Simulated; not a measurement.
Run report: AlN, geometry relaxation (part 1 of 2)

- system: AlN (2 atoms in the cell)
- method: DFT, PBE, plane waves, PAW, no spin polarisation

The structure derives from a Materials Project entry. Some settings of this run were made unusual or wrong on purpose. Figures and captions count atoms from 1; the log counts them from 0 in places.

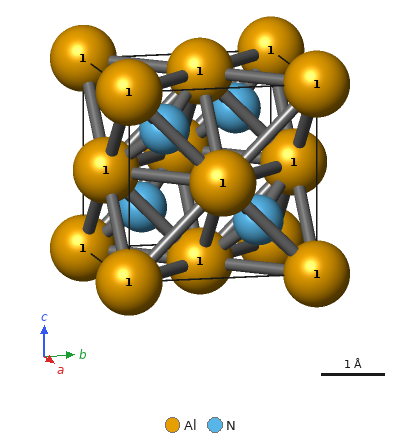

Figure 1. The input geometry (ball-and-stick view of the cell 4 times as large as that of the calculation, set on its symmetry axes, seen slightly off an axis; atoms are numbered from 1 in the order of the input). Near neighbours in the crystal (not all of them lie inside the picture): Al has 12 Al at 2.18 Å and 4 N at 1.33 Å; N has 4 Al at 1.33 Å.

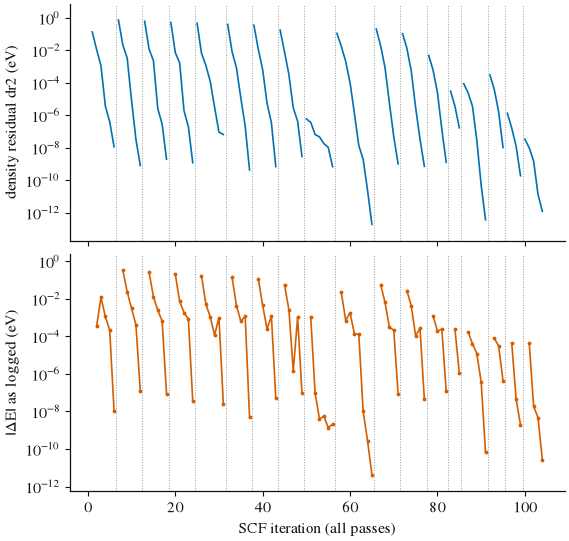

Figure 2. Convergence of the self-consistent field: density residual dr2 and size of the energy change against the SCF iteration. The dotted lines part the SCF passes of the relaxation: geometry steps, rejected trials and re-solves on a re-selected basis. The 18 passes take 3 to 9 iterations each, 104 in all.

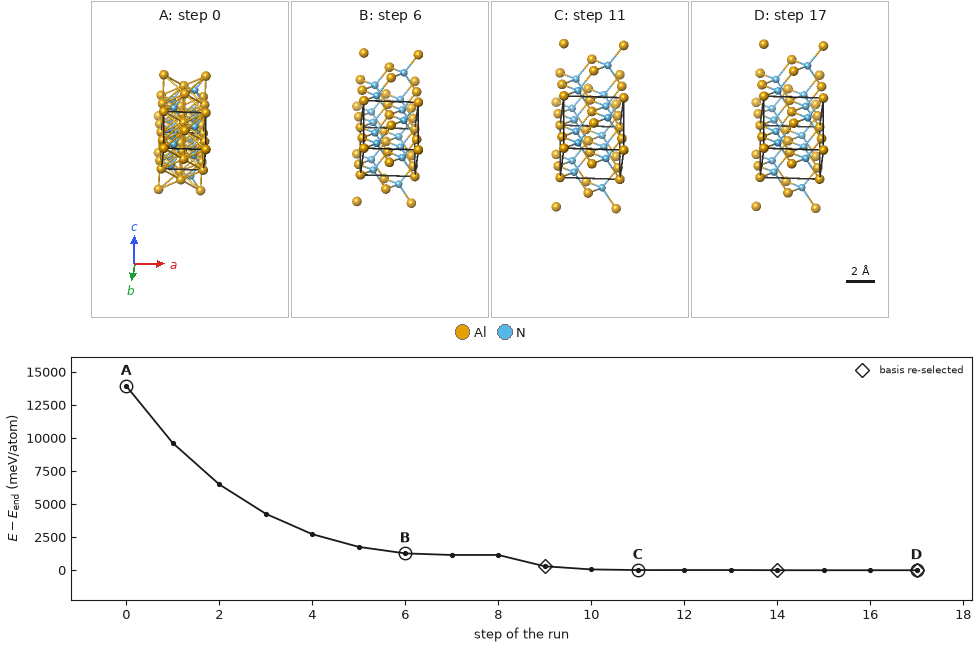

Figure 3. Frames of the relaxation (ball-and-stick view of the cell 4 times as large as that of the calculation, set on its symmetry axes, repeated 1 × 2 × 2, seen at an oblique angle) above the curves, on which the letters mark them (the first geometry is step 0 here and step 1 in the log).

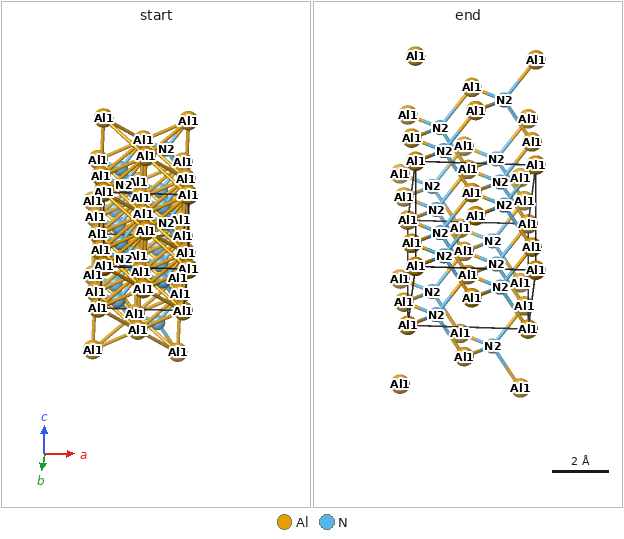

Figure 4. Before (left) and after (right) the relaxation, at one scale (ball-and-stick view of the cell 4 times as large as that of the calculation, set on its symmetry axes, repeated 1 × 2 × 2, seen at an oblique angle). No atom moves by more than 0.005 Å relative to the cell. The volume changes by +184.4 %, with a = b = c 3.082 → 4.367 Å (+41.7 %). Among the contacts that change: Al1–Al1 2.179 → 3.088 Å, Al1–N2 1.335 → 1.891 Å. Near contacts open: Al1–Al1 (2.18 → 3.09 Å). The space group stays F-43m (No. 216). The energy falls by 13940 meV per atom in 14 geometry steps. All forces vanish by symmetry, so only the cell relaxes. Pressure: 1503.43 GPa at the start and 5.01 GPa at the end. 2 further SCFs at an unchanged geometry re-selected the plane-wave basis for the new cell. The energy change given includes the shifts at the re-selections in mid-walk, which come without any move. A last SCF at the same geometry on a re-selected plane-wave basis shifts the energy by −0.2 meV per atom. (Atoms are counted from 1 in the order of the input.)

These pictures come from the run below.

## The input
```yaml
crystal:
  lattice:
    - [0.0, 1.54111097, 1.54111097]
    - [1.54111097, 0.0, 1.54111097]
    - [1.54111097, 1.54111097, 0.0]
  atoms:
    - { symbol: Al, position: [0.0, 0.0, 0.0] }
    - { symbol: "N", position: [0.75, 0.75, 0.75] }
basis:
  ecutwfc: 420
kpoints:
  mp_grid: { grid: [10, 10, 10] }
hamiltonian:
  xc: pbe
scf:
  occupations: { method: fixed }
  max_iter: 60
output:
  forces: true
  eigenvalues: true
  stress: true
relax:
  adjacent_minimum: "off"
  f_tol: 0.001
  max_steps: 60
  cell: { stress_tol: 0.02, p_target: 5.0 }
```

Command:
```bash
dft run input.yaml --threads 1 --pin off --max-ram 3072MiB --backend cpu --events-out ev --progress --plain --runs-dir out
```

## The program's output
```
The last accepted step is kept in [file] (removed where the run ends without a failure and the disk answers)
Engine: dft, x86_64-unknown-linux-gnu
Pseudopotentials: kind: paw
Pseudopotential: Al, paw, valence charge 3, recommended cutoff 420 eV (normal), Al.paw
Pseudopotential: N, paw, valence charge 5, recommended cutoff 420 eV (normal), N.paw
Functional definition: PBE
  parameter kappa = 0.804
  parameter beta = 0.06672455060314922
  exchange = pbe_x(kappa = kappa, mu = beta*pi^2/3)
  correlation = pbe_c(beta = beta)
Crystal: 2 atoms, lattice volume = 7.320 Å³
Basis set: ecut = 420 eV, 137 PW (Γ), exchange–correlation on 30×30×30 points (8 copies of the dense FFT grid, shifted against one another)
Bands: 8, of which v1, the nominal top of the filled ones, is band 4 counted from 1 (3 counted from 0)
Symmetry: 24 space group operations
Space group: F-43m (ITA 216), of the structure as read, at distance tolerance 1.9e-5 Å
k-points: 47 of 1000 (time reversal used)
Non-local potential: Al, projectors of the file, l = 0: 2, l = 1: 2, l = 2: 1
Non-local potential: N, projectors of the file, l = 0: 2, l = 1: 2, l = 2: 1
PAW form: soft (Blöchl's): semilocal exchange-correlation on the pseudo side does not see the compensation charge
PAW one-centre angular grid: Al, 110 points (default); XC on 64 Gauss nodes
PAW one-centre angular grid: N, 110 points (default); XC on 64 Gauss nodes
Initial density: superposition of atomic densities (neutral atoms: chi_scale 0, normalization atom), corrected by the library's trained network
Initial wavefunctions: pseudopotential atomic-orbital guess
Functional: x = pbe(κ = 0.804, μ = 0.2195149727645171), c = pbe(β = 0.06672455060314922)
SCF iter   1: F=—  HF=-896.309890 eV  |F-HF|=—  |Δ(HF+E_count)|=         —  Δρ=6.09e-2  dr2=1.36e-1  ethr=1.77e-3  ⟨swp⟩=6.5  Hψ=2760  notcnv=0  defer=87
preconditioner: auto → none  [insulator: Δε(μ)=3.239 eV  Ē_g=28.228 eV  n_scr=0 (ndim 8)  ℏωp=38.8 eV  f_vac=0.000  ε∞_Penn≈2.9]
SCF iter   2: F=—  HF=-896.309545 eV  |F-HF|=—  |Δ(HF+E_count)|=   3.45e-4  Δρ=2.54e-2  dr2=1.14e-2  ethr=1.70e-3  ⟨swp⟩=2.5  Hψ=911  notcnv=0  defer=86
SCF iter   3: F=—  HF=-896.321482 eV  |F-HF|=—  |Δ(HF+E_count)|=   1.19e-2  Δρ=8.04e-3  dr2=1.13e-3  ethr=1.43e-4  ⟨swp⟩=3.1  Hψ=677  notcnv=0  defer=90
SCF iter   4: F=—  HF=-896.322637 eV  |F-HF|=—  |Δ(HF+E_count)|=   1.16e-3  Δρ=3.14e-4  dr2=3.74e-6  ethr=1.41e-5  ⟨swp⟩=3.1  Hψ=680  notcnv=0  defer=88
SCF iter   5: F=—  HF=-896.322847 eV  |F-HF|=—  |Δ(HF+E_count)|=   2.10e-4  Δρ=1.28e-4  dr2=3.98e-7  ethr=4.68e-8  ⟨swp⟩=3.2  Hψ=713  notcnv=0  defer=86
SCF iter   6: F=-896.322847 eV  HF=-896.322847 eV  |F-HF|=3.74e-9  |Δ(HF+E_count)|=   1.05e-8  Δρ=2.15e-5  dr2=1.16e-8  ethr=1.25e-9  ⟨swp⟩=10.1  Hψ=2838  notcnv=0
SCF 1 converged in 6 iterations: F = -896.322847 eV  dr2 = 1.16e-8
  greatest PAW one-centre occupation: 1.179 electrons in one spin orbital (limit 2), on the Al atom at site 0 (counted from 0), in its partial waves of l = 2
relax step   1: F+E_penalty+E_count = -896.32284697 eV  Δ(F+E_penalty+E_count) = +0.000e0 eV  max|allowed force component| = 4.025e-16 eV/Å  Δτ_max = 0.0000 Å  P = +1503.434 GPa  Ω = 7.320 Å³  (6 SCF iters, dr2 threshold 1.00e-7 eV, accepted)
Crystal: 2 atoms, lattice volume = 8.444 Å³
Basis set: ecut = 420 eV, 169 PW (Γ), exchange–correlation on 30×30×30 points (8 copies of the dense FFT grid, shifted against one another)
Initial density: handed on by an earlier stage of this run
Initial wavefunctions: those handed on with the density
SCF iter   1: F=—  HF=-905.306835 eV  |F-HF|=—  |Δ(HF+E_count)|=         —  Δρ=1.14e-1  dr2=7.43e-1  ethr=3.10e-3  ⟨swp⟩=4.0  Hψ=2358  notcnv=0  defer=49
preconditioner: auto → none  [insulator: Δε(μ)=2.065 eV  Ē_g=25.666 eV  n_scr=0 (ndim 8)  ℏωp=36.1 eV  f_vac=0.013  ε∞_Penn≈3.0]
SCF iter   2: F=—  HF=-904.974130 eV  |F-HF|=—  |Δ(HF+E_count)|=   3.33e-1  Δρ=2.27e-2  dr2=2.18e-2  ethr=3.10e-3  ⟨swp⟩=2.7  Hψ=1046  notcnv=0  defer=77
SCF iter   3: F=—  HF=-904.950440 eV  |F-HF|=—  |Δ(HF+E_count)|=   2.37e-2  Δρ=8.79e-3  dr2=3.34e-3  ethr=2.73e-4  ⟨swp⟩=2.5  Hψ=590  notcnv=0  defer=89
SCF iter   4: F=—  HF=-904.947303 eV  |F-HF|=—  |Δ(HF+E_count)|=   3.14e-3  Δρ=5.46e-4  dr2=8.11e-6  ethr=4.18e-5  ⟨swp⟩=2.7  Hψ=675  notcnv=0  defer=90
SCF iter   5: F=—  HF=-904.947713 eV  |F-HF|=—  |Δ(HF+E_count)|=   4.10e-4  Δρ=3.70e-5  dr2=3.29e-8  ethr=2.50e-9  ⟨swp⟩=11.0  Hψ=3134  notcnv=0
SCF iter   6: F=-904.947713 eV  HF=-904.947713 eV  |F-HF|=1.81e-10  |Δ(HF+E_count)|=   1.22e-7  Δρ=6.23e-6  dr2=8.11e-10  ethr=4.12e-10  ⟨swp⟩=5.8  Hψ=1821  notcnv=0
SCF 2 converged in 6 iterations: F = -904.947713 eV  dr2 = 8.11e-10
[... from here on the iterations of each SCF are left out, up to the last one ...]
relax step   2: F+E_penalty+E_count = -904.94771289 eV  Δ(F+E_penalty+E_count) = -8.625e0 eV  max|allowed force component| = 3.897e-16 eV/Å  Δτ_max = 0.0000 Å  P = +998.574 GPa  Ω = 8.444 Å³  energy of the carried Pulay correction = -4.310e-3 eV  (6 SCF iters, dr2 threshold 2.00e-7 eV, accepted)
Crystal: 2 atoms, lattice volume = 9.677 Å³
preconditioner: auto → none  [insulator: Δε(μ)=2.313 eV  Ē_g=23.864 eV  n_scr=0 (ndim 8)  ℏωp=33.8 eV  f_vac=0.000  ε∞_Penn≈3.0]
SCF 3 converged in 6 iterations: F = -911.207476 eV  dr2 = 1.97e-9
relax step   3: F+E_penalty+E_count = -911.20747608 eV  Δ(F+E_penalty+E_count) = -6.260e0 eV  max|allowed force component| = 2.949e-16 eV/Å  Δτ_max = 0.0000 Å  P = +655.922 GPa  Ω = 9.677 Å³  energy of the carried Pulay correction = -8.390e-3 eV  (6 SCF iters, dr2 threshold 2.00e-7 eV, accepted)
Crystal: 2 atoms, lattice volume = 11.025 Å³
Basis set: ecut = 420 eV, 181 PW (Γ), exchange–correlation on 30×30×30 points (8 copies of the dense FFT grid, shifted against one another)
preconditioner: auto → none  [insulator: Δε(μ)=2.505 eV  Ē_g=22.218 eV  n_scr=0 (ndim 8)  ℏωp=31.6 eV  f_vac=0.000  ε∞_Penn≈3.0]
SCF 4 converged in 6 iterations: F = -915.653125 eV  dr2 = 1.21e-9
relax step   4: F+E_penalty+E_count = -915.65312536 eV  Δ(F+E_penalty+E_count) = -4.446e0 eV  max|allowed force component| = 1.503e-16 eV/Å  Δτ_max = 0.0000 Å  P = +419.770 GPa  Ω = 11.025 Å³  energy of the carried Pulay correction = -1.224e-2 eV  (6 SCF iters, dr2 threshold 2.00e-7 eV, accepted)
Crystal: 2 atoms, lattice volume = 12.531 Å³
Basis set: ecut = 420 eV, 259 PW (Γ), exchange–correlation on 30×30×30 points (8 copies of the dense FFT grid, shifted against one another)
preconditioner: auto → none  [insulator: Δε(μ)=2.641 eV  Ē_g=20.665 eV  n_scr=0 (ndim 8)  ℏωp=29.7 eV  f_vac=0.000  ε∞_Penn≈3.1]
SCF 5 converged in 7 iterations: F = -918.745822 eV  dr2 = 6.60e-8
relax step   5: F+E_penalty+E_count = -918.74582203 eV  Δ(F+E_penalty+E_count) = -3.093e0 eV  max|allowed force component| = 1.197e-16 eV/Å  Δτ_max = 0.0000 Å  P = +251.343 GPa  Ω = 12.531 Å³  energy of the carried Pulay correction = -1.594e-2 eV  (7 SCF iters, dr2 threshold 2.00e-7 eV, accepted)
Crystal: 2 atoms, lattice volume = 14.169 Å³
Basis set: ecut = 420 eV, 283 PW (Γ), exchange–correlation on 30×30×30 points (8 copies of the dense FFT grid, shifted against one another)
preconditioner: auto → none  [insulator: Δε(μ)=2.726 eV  Ē_g=19.254 eV  n_scr=0 (ndim 8)  ℏωp=27.9 eV  f_vac=0.000  ε∞_Penn≈3.1]
SCF 6 converged in 6 iterations: F = -920.666518 eV  dr2 = 4.28e-10
relax step   6: F+E_penalty+E_count = -920.66651842 eV  Δ(F+E_penalty+E_count) = -1.921e0 eV  max|allowed force component| = 1.076e-16 eV/Å  Δτ_max = 0.0000 Å  P = +133.638 GPa  Ω = 14.169 Å³  energy of the carried Pulay correction = -1.940e-2 eV  (6 SCF iters, dr2 threshold 2.00e-7 eV, accepted)
Crystal: 2 atoms, lattice volume = 15.944 Å³
Basis set: ecut = 420 eV, 331 PW (Γ), exchange–correlation on 30×30×30 points (8 copies of the dense FFT grid, shifted against one another)
preconditioner: auto → none  [insulator: Δε(μ)=2.749 eV  Ē_g=17.966 eV  n_scr=0 (ndim 8)  ℏωp=26.3 eV  f_vac=0.000  ε∞_Penn≈3.1]
SCF 7 converged in 6 iterations: F = -921.653114 eV  dr2 = 7.05e-10
relax step   7: F+E_penalty+E_count = -921.65311415 eV  Δ(F+E_penalty+E_count) = -9.866e-1 eV  max|allowed force component| = 2.001e-16 eV/Å  Δτ_max = 0.0000 Å  P = +51.024 GPa  Ω = 15.944 Å³  energy of the carried Pulay correction = -2.263e-2 eV  (6 SCF iters, dr2 threshold 2.00e-7 eV, accepted)
Crystal: 2 atoms, lattice volume = 17.396 Å³
preconditioner: auto → none  [insulator: Δε(μ)=2.870 eV  Ē_g=17.122 eV  n_scr=0 (ndim 8)  ℏωp=25.2 eV  f_vac=0.000  ε∞_Penn≈3.2]
SCF 8 converged in 6 iterations: F = -921.893263 eV  dr2 = 2.91e-9
relax step   8: F+E_penalty+E_count = -921.89326333 eV  Δ(F+E_penalty+E_count) = -2.401e-1 eV  max|allowed force component| = 2.521e-16 eV/Å  Δτ_max = 0.0000 Å  P = +5.028 GPa  Ω = 17.396 Å³  energy of the carried Pulay correction = -2.495e-2 eV  (6 SCF iters, dr2 threshold 2.00e-7 eV, accepted)
Crystal: 2 atoms, lattice volume = 17.398 Å³
preconditioner: auto → none  [insulator: Δε(μ)=3.272 eV  Ē_g=17.310 eV  n_scr=0 (ndim 8)  ℏωp=25.2 eV  f_vac=0.000  ε∞_Penn≈3.1]
SCF 9 converged in 7 iterations: F = -921.893296 eV  dr2 = 6.87e-10
relax step   9: F+E_penalty+E_count = -921.89329572 eV  Δ(F+E_penalty+E_count) = -3.239e-5 eV  max|allowed force component| = 8.789e-17 eV/Å  Δτ_max = 0.0000 Å  P = +4.999 GPa  Ω = 17.398 Å³  energy of the carried Pulay correction = -2.495e-2 eV  (7 SCF iters, dr2 threshold 2.01e-9 eV, accepted)
Basis set: ecut = 420 eV, 331 PW (Γ), exchange–correlation on 40×40×40 points (8 copies of the dense FFT grid, shifted against one another)
Initial wavefunctions: pseudopotential atomic-orbital guess (no wavefunctions were taken with the density)
preconditioner: auto → none  [insulator: Δε(μ)=3.639 eV  Ē_g=17.331 eV  n_scr=0 (ndim 8)  ℏωp=25.2 eV  f_vac=0.000  ε∞_Penn≈3.1]
SCF 10 converged in 9 iterations: F = -923.601784 eV  dr2 = 1.92e-13
relax step  10: F+E_penalty+E_count = -923.60178383 eV  Δ(F+E_penalty+E_count) = -1.708e0 eV  max|allowed force component| = 1.099e-16 eV/Å  Δτ_max = 0.0000 Å  P = +58.379 GPa  Ω = 17.398 Å³  stress off target by 5.34e1 GPa  SCF on the basis re-selected at this cell (its energy is not comparable with the rows above)  (9 SCF iters)
basis re-selected at this cell: Δ(F+E_penalty+E_count) = -1.708e0 eV, ΔP = +53.380 GPa vs the last step (what re-selecting the basis moved, of the pressure what is left beyond the Pulay correction that the steps carried, after the strain that the cell walked since its last selection, with what the two solves' SCF thresholds leave and, on support functions, any second-order correction that the steps lacked; it is no measure of the basis error at this ecutwfc). The dense FFT grid was sized anew with the basis: this SCF ran on 20×20×20 points, the steps before it on 15×15×15, so part of this shift can come from that change (see relax.cell in the input reference). This SCF's stress stands 5.34e1 GPa from its target on what of the cell is left free (relax.cell.stress_tol is 2.00e-2 GPa) and its largest allowed force component is 1.10e-16 eV/Å (relax.f_tol is 1.00e-3 eV/Å): not within both, so this SCF does not close the relaxation
Crystal: 2 atoms, lattice volume = 19.427 Å³
Basis set: ecut = 420 eV, 339 PW (Γ), exchange–correlation on 40×40×40 points (8 copies of the dense FFT grid, shifted against one another)
preconditioner: auto → none  [insulator: Δε(μ)=2.951 eV  Ē_g=15.913 eV  n_scr=0 (ndim 8)  ℏωp=23.8 eV  f_vac=0.000  ε∞_Penn≈3.2]
SCF 11 converged in 6 iterations: F = -924.078879 eV  dr2 = 1.01e-9
```

Time and hardware: the run behind this (2 atoms in its input) took 6.7 s (wall time) on one thread of AMD EPYC 9R45 (Zen 5), with a peak memory of 0.32 GiB. The host was shared with other jobs. The program was a development build.
